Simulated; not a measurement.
System: CdBr₂, space group P6_3mc (No. 186).

Input file:
```
crystal:
  lattice:
    - [3.9689371515, 0.0, 0.0]
    - [-1.9844685758, 3.4372003992, 0.0]
    - [0.0, 0.0, 13.1180581709]
  atoms:
    - { symbol: Cd, position: [0.3333333333, 0.6666666667, 0.3749938314] }
    - { symbol: Cd, position: [0.6666666667, 0.3333333333, 0.8749938314] }
    - { symbol: Br, position: [0.3333333333, 0.6666666667, -0.0065237913] }
    - { symbol: Br, position: [0.6666666667, 0.3333333333, 0.4934762087] }
    - { symbol: Br, position: [0.0, 0.0, 0.2565299599] }
    - { symbol: Br, position: [0.0, 0.0, 0.7565299599] }
basis:
  ecutwfc: 420
  ecutrho_ratio: 4
kpoints:
  mp_grid: { grid: [8, 8, 4] }
hamiltonian:
  xc: pbesol
scf:
  occupations: { method: fixed }
output:
  forces: true
  stress: true
  eigenvalues: true
  polarization: {}
elastic:
  mode: relaxed_ion
  stencil: two_point
```

Run as:
```bash
dft run input.yaml --threads 8 --pin off --max-ram 15360MiB --backend cpu --events-out ev --progress --plain --runs-dir out
```

Method: plane-wave density functional theory, PAW datasets, fixed occupations: proper piezoelectric stress tensor with relaxed ions (rows x y z of polarisation, columns xx yy zz yz xz xy, engineering shears) from finite strains and Berry phases. Level: PBEsol, no spin polarisation.

PAW set soft_2; wave cutoff 420 eV; k mesh 8×8×4.

Predict the piezoelectric tensor e in Voigt notation.

The largest components, equal in size at 0.009 C/m², are e15 and e24. Four components exceed 1 % of the largest: e15 = −0.009, e24 = −0.009, e31 = −0.001, e32 = −0.001 C/m².

```tsv
	xx	yy	zz	yz	xz	xy
x	0.000	0.000	0.000	0.000	-0.009	0.000
y	0.000	0.000	0.000	-0.009	0.000	0.000
z	-0.001	-0.001	0.000	0.000	0.000	0.000
```

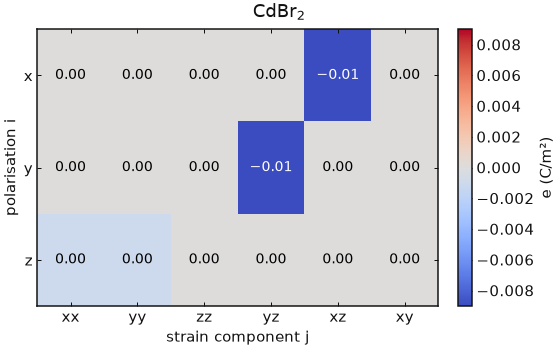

Run time: the PBEsol elastic-constant run behind this (6 atoms in its input) took 3.3 min of wall time on 8 threads of Arm Neoverse V1, with a peak memory of 1.1 GiB. The host was shared with other jobs. The program was a development build.
